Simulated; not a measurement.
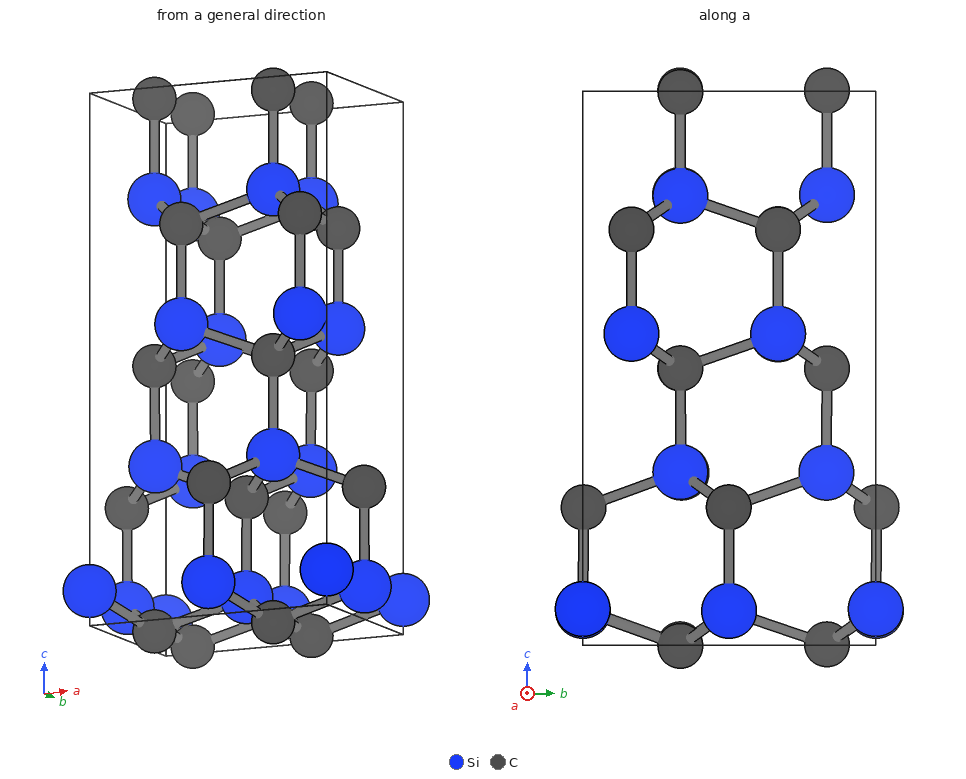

This ball-and-stick model is shown from a general direction and along the a axis. Thin lines show the simulation cell, with boundary atoms drawn in all their periodic places.

The box has a = 6.117 Å, b = 6.117 Å, c = 10.012 Å, α = 90.00°, β = 90.00°, γ = 120.00°.

The composition is Si₁₆C₁₅.

What are the neighbours of C?

Four Si in a tetrahedral arrangement at about 1.9 Å.

In how many dimensions do the bonds extend?

The bonds build a three-dimensional framework.

Origin of the cell: a structure listed in the Materials Project, repeated into a supercell with a point defect put in. The atoms were relaxed in a fixed cell with DFT LDA, scalar-relativistic, plane waves, PAW.

The LDA relaxation behind this (31 atoms in its input) took 32 s on 4 threads of Arm Neoverse N1, with a peak memory of 1 GiB. The host was shared with other jobs. The program was a development build.
